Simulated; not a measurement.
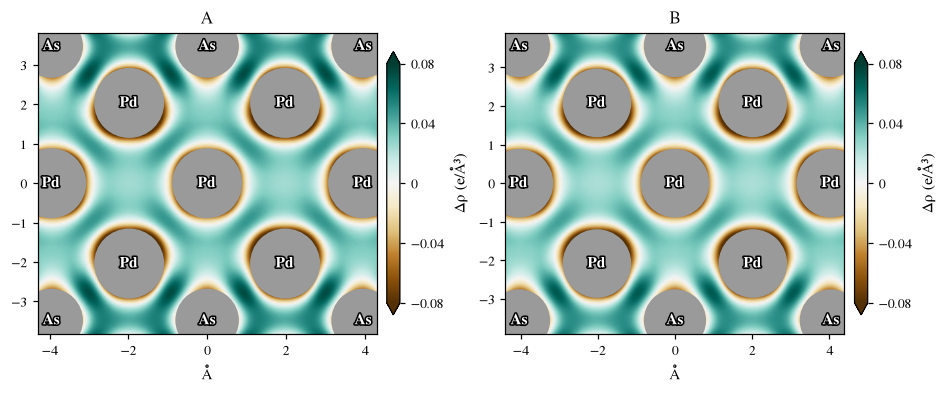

TlAsPd₅: deformation density on the (100) plane of the conventional cell at two volumes, with the same fractional coordinates and one colour scale. Grey discs cover the cores. Panel A has 94 % of the volume of panel B.

Space group P4/mmm. The cell comes from a database of computed structures, not from a measurement.

Theory: DFT PBE, scalar-relativistic, plane waves, PAW.

Question: How do bonds, bonding charge and pressure respond to this change of volume?

Answer: From B to A, As–Pd goes from 2.50 to 2.45 Å, and Δρ at its midpoint from +0.067 to +0.071 e/Å³. From B to A, Pd–Pd goes from 2.86 to 2.80 Å, and Δρ at its midpoint from +0.047 to +0.050 e/Å³. The pressure is 3 GPa in B and 15 GPa in A. Bader charges in B: Tl +0.43, As +0.21 and Pd −0.19 to −0.11 e; in A: Tl +0.44, As +0.26 and Pd −0.20 to −0.13 e. The rearranged charge is 0.32 e an atom in B and 0.32 e in A.

Of two timed runs behind this (inputs of 7 atoms), the shorter needed 60 s of wall time and the longer 61 s, on 2 threads of Arm Neoverse N1. The hosts were shared with other jobs. The program was a development build.
